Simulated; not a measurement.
System: LaRu$_{2}$As$_{2}$, space group I4/mmm (No. 139), 5 atoms in the primitive cell.

```xyz
5
Lattice="-2.0903 2.0903 5.4639 2.0903 -2.0903 5.4639 2.0903 2.0903 -5.4639" Properties=species:S:1:pos:R:3 pbc="T T T"
La    0.0000    0.0000    0.0000
Ru    2.0903    0.0000    2.7319
Ru    0.0000    2.0903    2.7319
As    0.0000    0.0000    6.9686
As    0.0000    0.0000    3.9592
```

Method: PBE, built-in PAW, no spin polarisation, no spin-orbit coupling, 7×7×7 k mesh, 420 eV cutoff, Fermi-Dirac smearing of 0.05 eV.

What will the band structure look like? The path is Γ–X–Y–Σ–Γ–Z–Σ1–N–P–Y1–Z|X–P.

A metal: 3 bands cross the Fermi level along this path. Bands cross the Fermi level on Γ–X, Y–Σ, Σ–Γ, Γ–Z, Z–Σ1, N–P and Y1–Z, and not on X–Y, Σ1–N, P–Y1 and X–P. At X the nearest levels lie 0.41 eV below and 1.04 eV above the Fermi level.

Spin-orbit coupling is left out, which matters for As. The k mesh is thin for a metal, so its Fermi level is uncertain. The cell is a database's computed one. In reduced coordinates of the cell that was run, X is (−0.5, 0.5, 0), Y is (−0.5, 0.5, −0.073), Σ is (−0.287, 0.287, −0.287), Z is (0.5, 0.5, −0.5), Σ1 is (0.287, 0.713, −0.713), N is (0, 0.5, −0.5), P is (−0.25, 0.75, −0.25) and Y1 is (0.073, 0.927, −0.5).

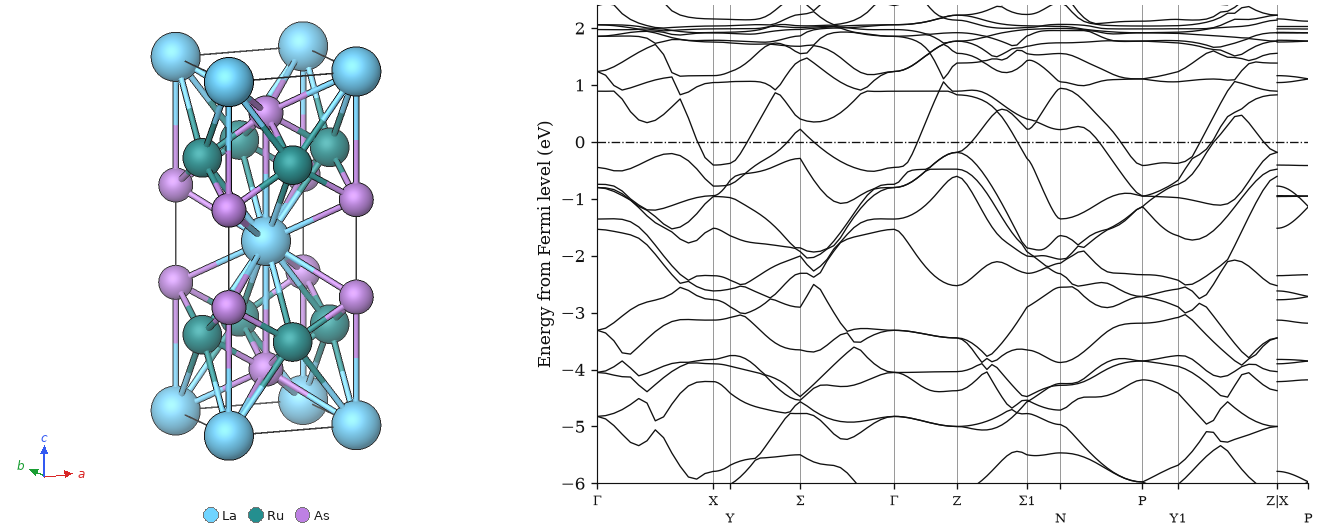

Band structure, beside the structure. Energies are counted from the Fermi level.

Time and hardware: the PBE band structure behind this (5 atoms in its input) took 14 s of wall time on 2 threads of Arm Neoverse V1, with a peak memory of 0.6 GiB. Command: `dft run input.yaml --threads 2 --pin off --max-ram 5632MiB --backend cpu --events-out ev --progress --plain --runs-dir out`. The host was shared, and the program was a development build.
